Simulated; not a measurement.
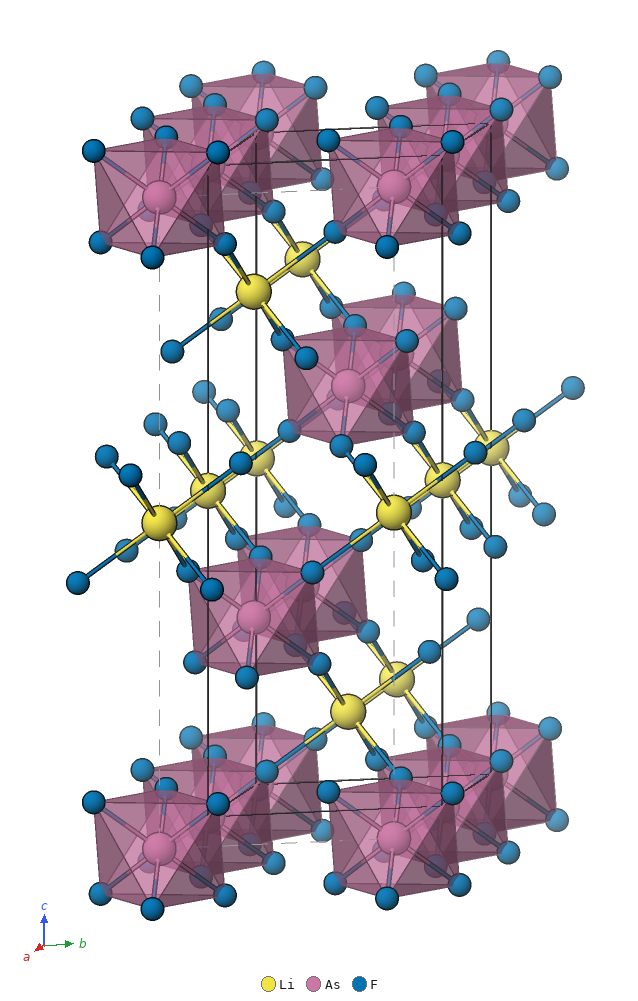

Shown here is a polyhedral view of the crystal, taken slightly off an axis. The structure is repeated 2×1×1 times; solid lines mark one conventional unit cell. Some atoms of the next cells are drawn as well.

Cell constants: a = 4.886 Å, b = 4.886 Å, c = 12.972 Å, α = 90.00°, β = 90.00°, γ = 120.00°.

The composition is LiAsF6.

**State the lattice type.**

Rhombohedral (trigonal R) lattice; the crystal system is trigonal.

**What does the coordination shell of Li look like?**

Each Li has six F in an octahedral arrangement at about 2.0 Å.

**Is the bonded network molecular, chain-like, layered or three-dimensional?**

With all bonds counted the structure is a three-dimensional framework. Leaving out the bonds to Li, what remains is separate AsF6 groups.

**What polyhedra appear, and what do they share?**

The polyhedra are AsF6 octahedra; they share no atoms with one another.

Starting structure: a structure listed in the Materials Project. Earlier steps of the study may have refined or changed the cell and positions. A calculation with the program used it as input.

Cost: a run of the PBEsol single point behind this (8 atoms in its input) took 2.3 s of wall time on 4 threads of Arm Neoverse V1, with a peak memory of 0.45 GiB. Launch command: `dft run input.yaml --threads 4 --pin off --max-ram 9216MiB --backend cpu --events-out ev --progress --plain --runs-dir out`. The host was shared, and the program was a development build.
